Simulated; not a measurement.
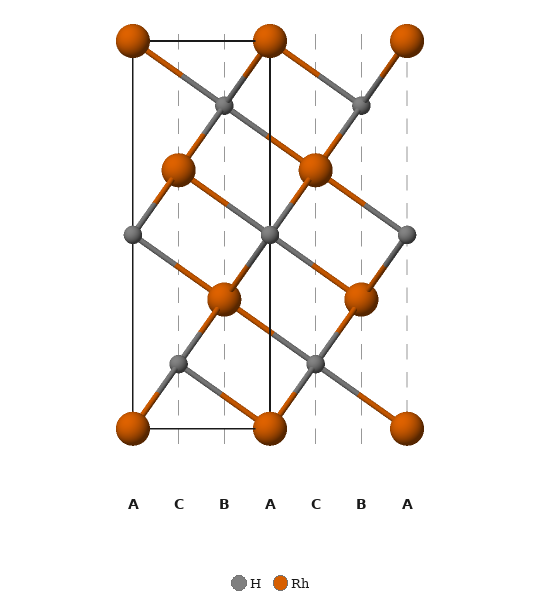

Projection along an edge of the hexagonal mesh, stacking direction [111] upwards. The dashed lines mark the three columns A (0, 0), B (1/3, 2/3) and C (2/3, 1/3). The box is the hexagonal cell of the face-centred cubic lattice. The sequence starts with the first layer at or above the cell's origin.

HRh. Coordinates: the input geometry of an electronic-structure calculation (not necessarily at equilibrium).

Read off the stacking sequence over one period.

Answer. Rh(A) – H(C) – Rh(B) – H(A) – Rh(C) – H(B) (six layers in 6.97 Å).

How are the H layers alone stacked?

Answer. H layers alone: CAB, the cubic close-packed type.

Which positions between or in the H layers do the other atoms fill?

Answer. Rh: three octahedral sites in each hexagonal cell.

The run behind this (2 atoms in its input) needed 51 s of wall time on one thread of Arm Neoverse V1. The host was shared with other jobs. The program was a development build.
